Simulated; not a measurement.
Consider Al2O3.

The calculation's input:

```
crystal:
  lattice:
    - [2.8843249483, 0.0, 0.0]
    - [-1.4421624742, 2.497898678, 0.0]
    - [0.0, 0.0, 9.33675446]
  atoms:
    - { symbol: Al, position: [0.0, 0.0, 0.85000767] }
    - { symbol: Al, position: [0.0, 0.0, 0.14999233] }
    - { symbol: O, position: [0.3333333333, 0.6666666667, 0.77768308] }
    - { symbol: O, position: [0.6666666667, 0.3333333333, 0.0] }
    - { symbol: O, position: [0.3333333333, 0.6666666667, 0.22231692] }
hamiltonian:
  xc: lda
  pseudopotentials: { kind: paw }
kpoints:
  mp_grid: { grid: [11, 11, 3] }
scf:
  occupations: { method: fermi_dirac, width: 0.05 }
output:
  forces: true
  stress: true
  eigenvalues: true
  write_density: true
  write_potential: true
  elf: true
  volumetric_format: npy
relax:
  f_tol: 0.01
  max_steps: 40
  cell: { stress_tol: 0.05 }
```

Run with:

```sh
dft run input.yaml --threads 2 --pin off --max-ram 5632MiB --backend cpu --events-out ev --progress --plain --runs-dir out
```

Below, planes, directions and counts refer to the conventional cell (a = 2.84 Å, b = 2.84 Å, c = 9.34 Å, α = 90.00°, β = 90.00°, γ = 120.00°).

The fields are those of the run's last geometry, not of the input's.

Space group P-6m2; a cell that goes back to a database of computed crystals (as listed there, or changed since), not necessarily the ambient phase.

Computed with Kohn-Sham DFT of a periodic cell, LDA, built-in PAW.

What can the converged valence pseudo-density and electron localisation function tell about the bonding?

Al–O (1.77 Å): ρ is about 0.78 e/Å³ halfway; the ELF peaks at about 0.85 in the valence shell of O, 0.7 Å from its nucleus, and is about 0.85 at the midpoint.

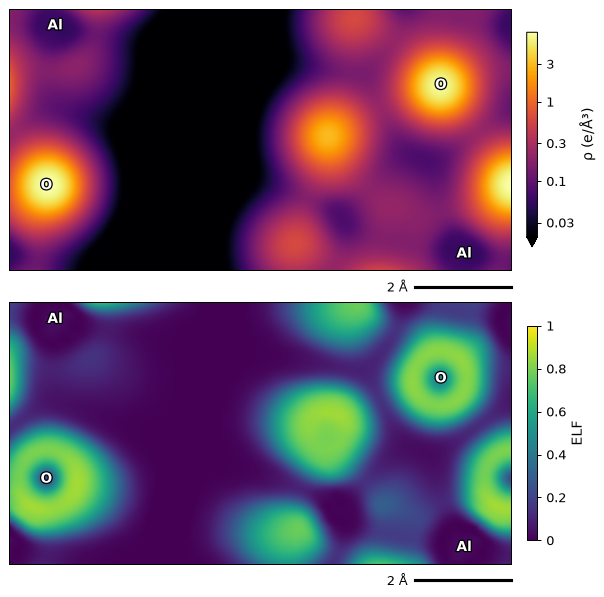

Computed valence pseudo-density and electron localisation function on the (111) plane of the conventional cell, in this order. Atoms just off the plane (Al, 0.4 Å away and O, 0.5 Å away) can leave unmarked features too.

The density is the valence pseudo-density of a PAW calculation; it isn't the true density close to the nuclei.

Timing: the LDA cell relaxation behind this (5 atoms in its input) took 21 s of wall time on 2 threads of Arm Neoverse V2, with a peak memory of 0.35 GiB. The host was shared, so the time is rough. The program was a development build.
